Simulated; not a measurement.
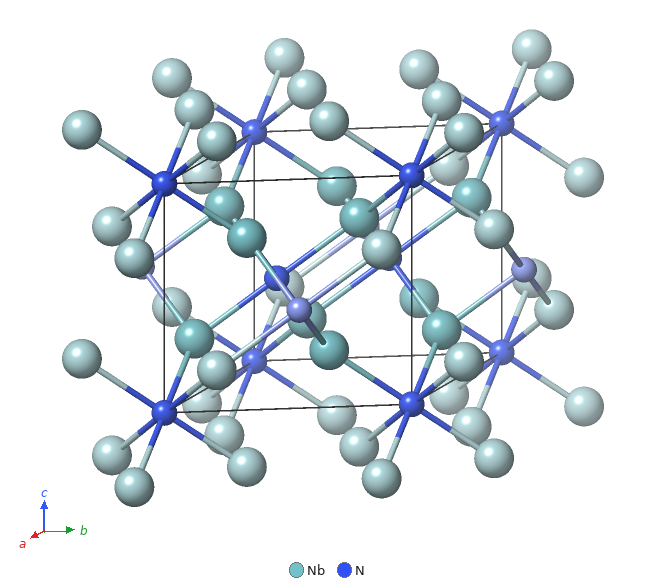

The crystal in a ball-and-stick representation, seen slightly off an axis. The edges of the conventional unit cell are marked. Atoms just outside the outline that bond to atoms inside are added, in fainter colours.

Lattice: a = 5.316 Å, b = 5.316 Å, c = 4.988 Å, α = 90.00°, β = 90.00°, γ = 120.00°.

The composition is Nb₂N.

**State the space group and its number.**

P-31m (No. 162), with Nb on 6k, N on 2d and N on 1a.

**What is Nb bonded to?**

Each Nb has three N at about 2.2 Å. Not all metal-metal contacts are counted.

**Which atoms are bonded to N?**

Six Nb in an octahedral arrangement at about 2.2 Å.

**Does the bonding give isolated units, chains, sheets or a framework?**

The bonds build a three-dimensional framework.

It goes back to a structure listed in the Materials Project. Earlier steps of the study, as a rule a relaxation of our own, may have changed the cell and positions, so they can lie some per cent off the listed ones. It was run through an electronic-structure code as a DFT input.

Run time: the PBE single point behind this (9 atoms in its input) took 4.4 min of wall time on one thread of Arm Neoverse V2, with a peak memory of 1.4 GiB. The host was shared, and the program was a development build.
